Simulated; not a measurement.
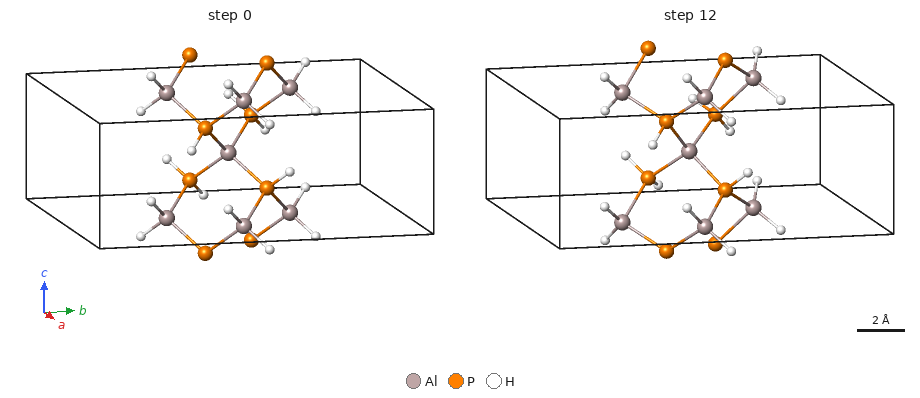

The structure of a wire of composition AlPH$_{3}$ before (left) and after (right) a relaxation, at one scale.

The picture is a ball-and-stick view of the cell of the calculation, with the vacuum cut short, seen slightly off an axis.

Case: wire along [0 0 1], 8 atoms a period, capped with H.

The calculation used DFT PBE, scalar-relativistic, plane waves, PAW. Set-up: plane-wave cutoff 420 eV; k-point mesh 1 × 1 × 6; occupations gaussian; smearing width 0.05 eV; no spin polarisation; cell relaxed at fixed a, b, alpha, beta, gamma; force threshold 0.02 eV/Å; at most 45 steps.

Question: What changed between the two?

Answer: After 11 accepted moves (12 points after the start) the energy has fallen by 0.938 eV per cell of the calculation. Largest force component: 1.4 eV/Å at the start, 0.0036 eV/Å at the end. At 1 point the geometry stayed and the basis and grid were re-selected for the new cell (energy shift of 8.2 meV per cell of the calculation at most each time). The largest moves relative to the centre of the atoms, 0.49 Å, are those of H atoms. Largest moves by element: H 0.49 Å, Al 0.28 Å, P 0.26 Å. Along the periodic axis the drawn cell goes c 5.507 → 5.708 Å (+3.7 %). Near-neighbour distances that change, for instance: Al–P 2.385 → 2.469 Å, Al–P 2.385 → 2.443 Å, Al–P 2.385 → 2.422 Å, Al–P 2.385 → 2.361 Å. Bond angles that change, for instance: H–Al–H 109.5° → 123.3°, P–Al–P 109.5° → 97.7°, Al–P–Al 109.5° → 120.5°.

A run of the PBE cell relaxation behind this (20 atoms in its input) took 2.3 min (wall time) on 4 threads of Arm Neoverse V1, with a peak memory of 1.6 GiB. Launch command: `dft run input.yaml --threads 4 --pin off --max-ram 11264MiB --backend cpu --events-out ev --progress --plain --runs-dir out`. The host was shared, and the program was a development build.
